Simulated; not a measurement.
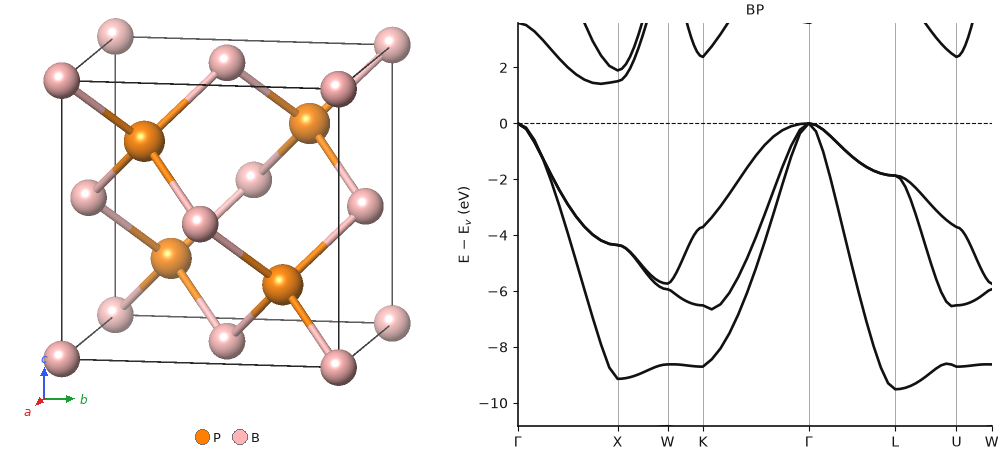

Band structure of zincblende BP, space group F-43m, 2 atoms in the primitive cell (cubic a = 4.538 Å), beside the structure. Method: r2SCAN, all-electron LAPW, no spin polarisation, no spin-orbit coupling, 10×10×10 k mesh, Fermi-Dirac smearing of 0.05 eV. Energies are counted from the top of the valence band. The path runs straight from each named point to the next.

The material is gapped. The gap along this path is 1.41 eV and indirect, from the valence-band top at Γ to the conduction-band bottom between Γ and X; the smallest direct gap is 3.60 eV, at Γ. At X the lowest conduction band lies only 0.09 eV higher. Three bands meet at the valence-band top at Γ: it is triply degenerate (spin aside). The direct gaps are 6.09 eV at K, 5.86 eV at X and 6.09 eV at U.

LDA, GGA and most meta-GGA functionals understate gaps.

A run of the r2SCAN band structure behind this (2 atoms in its input) took 16 s of wall time on one thread of Arm Neoverse N1, with a peak memory of 0.25 GiB. The host was shared with other jobs. The program was a development build.
